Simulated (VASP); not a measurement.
# Density-of-states run of Sc₂C

- system: Sc₂C (P1, 3 atoms in the cell)
- method: Kohn-Sham DFT of a periodic cell, vdW-DF, VASP PAW PBE potentials, recommended, no spin polarisation (VASP 6.6.1)

The structure derives from a Materials Project entry. It belongs to a series of runs on one base structure; here: atoms moved at random by about 0.1 A.

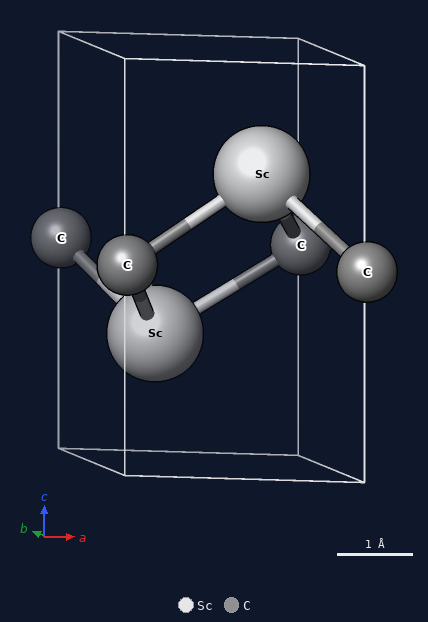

Fig. 1: The structure (ball-and-stick view of the cell of the calculation, seen slightly off an axis).

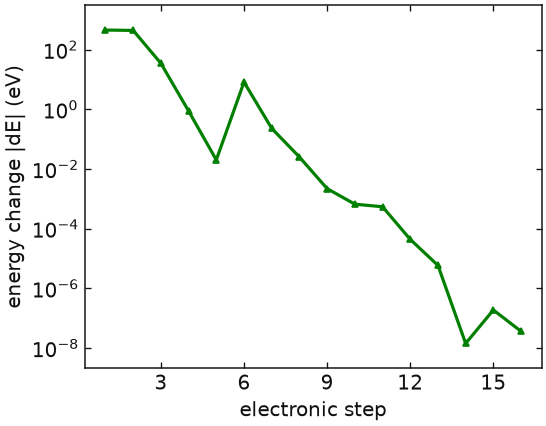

Fig. 2: Convergence of the self-consistent field: energy change |dE| against the electronic step. It takes 16 electronic steps. The density is held fixed in the first few steps, and dE rises again when its update begins.

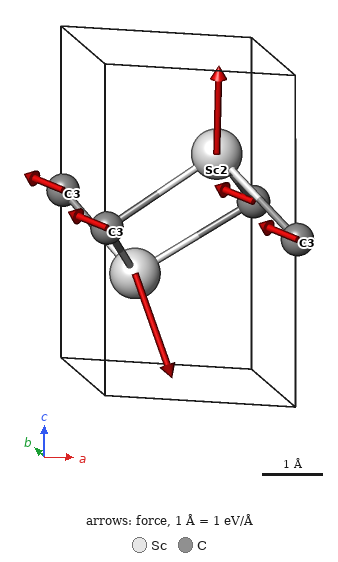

Fig. 3: Forces on the atoms as red arrows (ball-and-stick view of the cell of the calculation, seen slightly off an axis; atoms are numbered from 1 in the order of the input). The largest act on Sc1 (1.86 eV/Å); Sc2 (1.57 eV/Å); C3 (0.89 eV/Å). The geometry is not a stationary point of this energy.

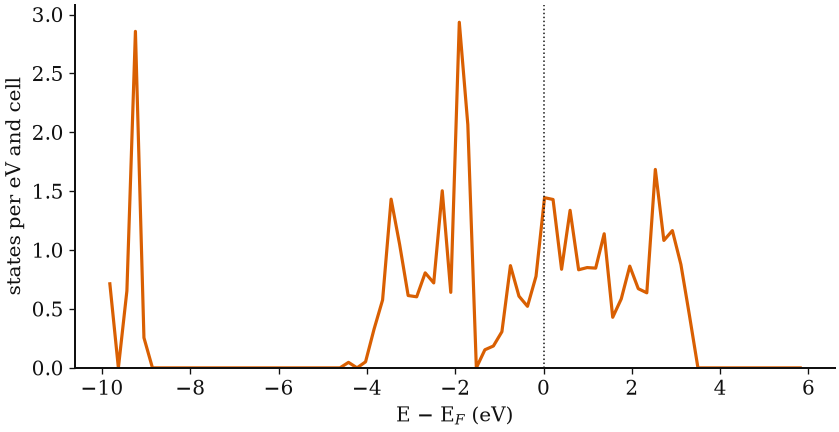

Fig. 4: Density of states from the levels on the mesh of the run, whose fine structure reflects that mesh, with energies from the Fermi level of the run. At the top of the window the curve may fall because the computed bands end.

The input that produced these results follows, with the program's output.

## INCAR
```
AGGAC = 0.000000
ENCUT = 520.000000
SIGMA = 0.010000
EDIFF = 1.00e-07
ALGO = Normal
GGA = RE
PREC = Accurate
ISIF = 2
ISMEAR = 0
LMAXMIX = 4
LORBIT = 10
NELM = 60
LASPH = .TRUE.
LCHARG = .FALSE.
LUSE_VDW = .TRUE.
LWAVE = .FALSE.
LREAL = .FALSE.
```

## KPOINTS
```
KPOINTS created by Atomic Simulation Environment
0
Gamma
9 9 5
0 0 0
```

## POSCAR
```
Sc C 
 1.0000000000000000
     3.3328371528999998    0.0000000000000000    0.0000000000000000
    -1.6664185763999999    2.8863216410999999    0.0000000000000000
     0.0000000000000000    0.0000000000000000    5.6498681599999996
 Sc  C  
   2   1
Cartesian
 -0.0845574114000000  1.9605224294000001  1.7044691760999999
  1.6408390513000000  1.0120251844000001  4.0198585963999998
  0.0318285948000000  0.0122495490000000  2.8536467100000000
```

Launch command:
```bash
python run.py
```

## OSZICAR
```
N       E                     dE             d eps       ncg     rms          rms(c)
DAV:   1     0.452111408294E+03    0.45211E+03   -0.13094E+04  6918   0.163E+03
DAV:   2     0.123431201906E+02   -0.43977E+03   -0.43380E+03 10214   0.660E+02
DAV:   3    -0.223686749756E+02   -0.34712E+02   -0.33946E+02 11368   0.214E+02
DAV:   4    -0.232442693459E+02   -0.87559E+00   -0.87005E+00 10928   0.274E+01
DAV:   5    -0.232643909094E+02   -0.20122E-01   -0.20103E-01 11876   0.398E+00    0.172E+01
DAV:   6    -0.151109819141E+02    0.81534E+01   -0.69724E+01 11473   0.618E+01    0.560E+00
DAV:   7    -0.148819938791E+02    0.22899E+00   -0.24838E+00 11813   0.178E+01    0.316E+00
DAV:   8    -0.148568577268E+02    0.25136E-01   -0.24727E-01  9540   0.620E+00    0.669E-01
DAV:   9    -0.148546642343E+02    0.21935E-02   -0.23808E-02 10819   0.222E+00    0.290E-01
DAV:  10    -0.148553251435E+02   -0.66091E-03   -0.63305E-03 10512   0.129E+00    0.179E-01
DAV:  11    -0.148558663374E+02   -0.54119E-03   -0.20237E-03 11723   0.623E-01    0.472E-02
DAV:  12    -0.148559099592E+02   -0.43622E-04   -0.27085E-04 10483   0.219E-01    0.203E-02
DAV:  13    -0.148559158220E+02   -0.58629E-05   -0.21146E-05  9644   0.523E-02    0.463E-03
DAV:  14    -0.148559158078E+02    0.14219E-07   -0.34976E-06  8739   0.146E-02    0.232E-03
DAV:  15    -0.148559159957E+02   -0.18785E-06   -0.20346E-06  8260   0.177E-02    0.160E-03
DAV:  16    -0.148559160318E+02   -0.36139E-07   -0.60213E-07  7483   0.859E-03
   1 F= -.14855916E+02 E0= -.14855865E+02  d E =-.101217E-03
```

## Key numbers

- outcome: converged
- space group (tolerance 0.01 Å): P1 (1)
- electrons treated: 26
- free energy: −14.8559 eV
- Fermi energy of the self-consistent step: 4.093 eV
- gap on the k-point mesh: none (metallic)
- pressure: 7.08 GPa
- largest force (length of the vector): 1.865 eV/Å
- hardware: 1 thread of Intel Xeon (Granite Rapids), 176 GiB of memory available, shared host
- wall time: 2.1 min
- peak memory: 0.52 GiB

## Notes

The cell is under a pressure of 7.1 GPa at this level, so it is not at its volume of zero pressure.
